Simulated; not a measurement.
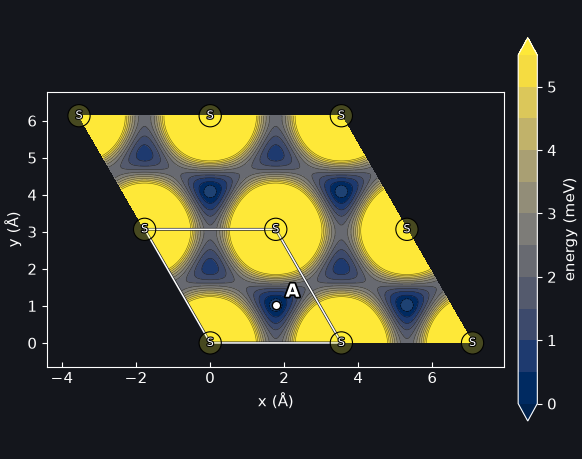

CO on a two-dimensional sheet of PtS₂ (1T type) (3 atoms of substrate and one adsorbate in a 1 × 1 cell). CO (O end down) is moved over the surface cell at a fixed height above a rigid substrate; the origin of the map has the adsorbate above S3; the height is held at 3.40 Å. Places are given modulo a cell vector. The map is drawn in real space over the plane of the surface. The scan uses a 6 × 6 grid; 10 points were computed and 26 follow by symmetry. Energies: meV, counted from the lowest grid point. With one adsorbate in each 1 × 1 cell, its nearest image is 3.5 Å away, so neighbouring adsorbates interact. At a fixed height the lowest place need not be the adsorption site. All numbers below come from an electronic-structure code, DFT PBE+D3(BJ), scalar-relativistic, plane waves, PAW. Settings: cutoff 420 eV, k-mesh 9×9×1, gaussian smearing 0.05 eV, no spin polarisation.

The picture shows filled contours, labelled circles for the atoms of the top layer and small ones for the second layer, the outline of one cell of the 2 × 2 shown, one colour for all values above the top of the scale, the point A. Between grid points the surface is interpolated.

> What is the easiest way out of the well at A, and how high is the barrier?

The easiest path leads from the well at a threefold hollow over a second-layer Pt atom, (4/6, 2/6) of the cell vectors to the well at a threefold hollow over a third-layer S atom, (2/6, 4/6) of the cell vectors, about 0.75 meV higher. Its highest point lies about 2.1 meV above the bottom of the first well on the interpolated surface, at about (0.03, 0.52) of the cell vectors. Seen from the upper well the barrier is about 1.4 meV. This is the barrier on the constrained surface; relaxing the other coordinates would change it.

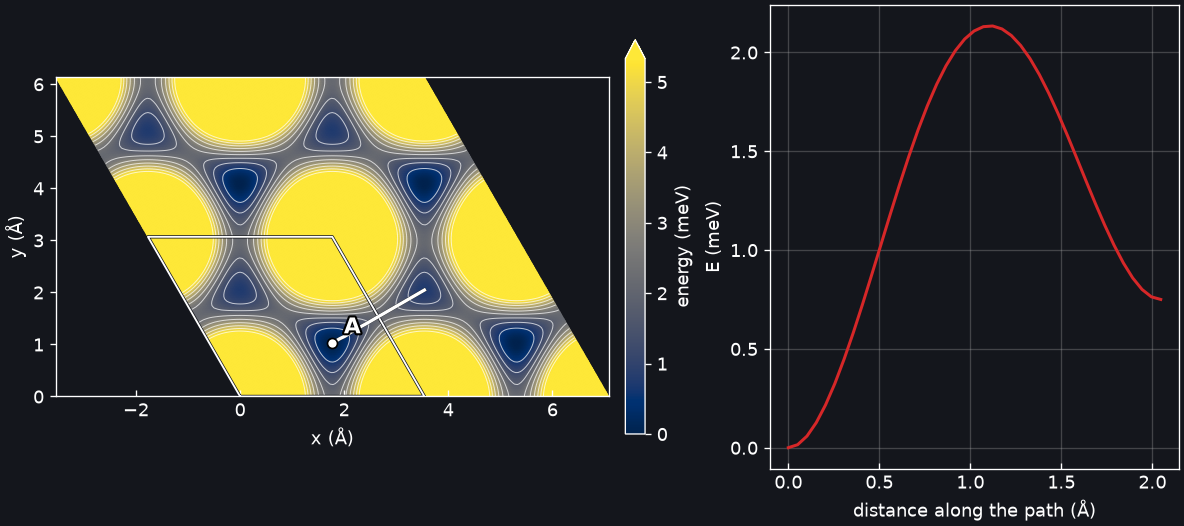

Drawn: a smooth colour map with a few white contour lines, a line along the lowest path, the outline of one cell of the 2 × 2 shown, one colour for all values above the top of the scale, the energy along the path at the right. Between grid points the surface is interpolated.

PAW datasets: the set soft_1.

Run time: the run behind this (5 atoms in its input) needed 3 min (wall time) on one thread of Arm Neoverse V2. Launch command: `dft run input.yaml --threads 1 --pin off --max-ram 3072MiB --backend cpu --events-out ev --progress --plain --runs-dir out`. The host was shared, and the program was a development build.
